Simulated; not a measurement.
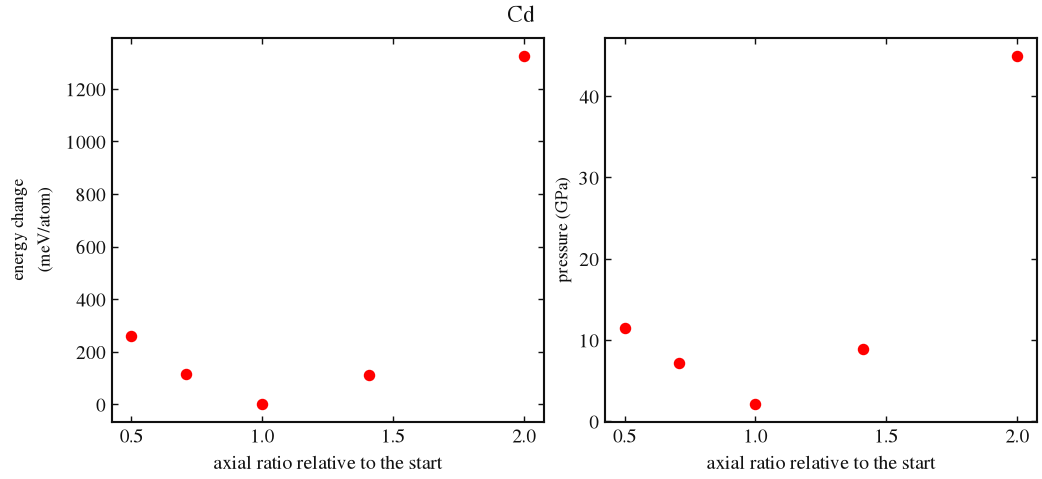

The figure shows the energy change and pressure against relative axial ratio for Cd, space group Fm-3m (No. 225).

Starting cell:
```
CELL_PARAMETERS angstrom
0.00000 2.21815 2.21815
2.21815 0.00000 2.21815
2.21815 2.21815 0.00000
ATOMIC_POSITIONS crystal
Cd 0.00000 0.00000 0.00000
```

Calculation: deformation of a crystal at fixed volume, lengths along the axis scaled against those across it, fractional coordinates fixed, by plane-wave density functional theory with PAW datasets, free energies less that of the undisturbed cell, pressure positive in compression; scalar-relativistic. Level: PBE, no spin polarisation.

```tsv
setting	value
wave cutoff	420 eV
k mesh	20×20×20
occupations	Gaussian
smearing width	0.15 eV
k shift	(0, 0, 0) (mesh steps)
start	as given
path	trigonal
axis direction	(0.5774, 0.5774, 0.5774) (Cartesian unit vector)
```

The point at relative axial ratio 0.60 is left out of the plot. What does the calculation give there?

```json
{"axial ratio relative to the start": "0.60", "energy change (meV/atom)": "215", "pressure (GPa)": "10.3"}
```

Caveats: reference crystal is not relaxed.

Run times: 6 of the runs behind this (PBE single point) took 1.7 to 5.4 s of wall time each (median 5 s), on one thread (processor not recorded). Launch command: `dft run input.yaml --threads 1 --pin off --max-ram 1228MiB --backend cpu --events-out ev --progress --plain --runs-dir out`. The program was a development build.
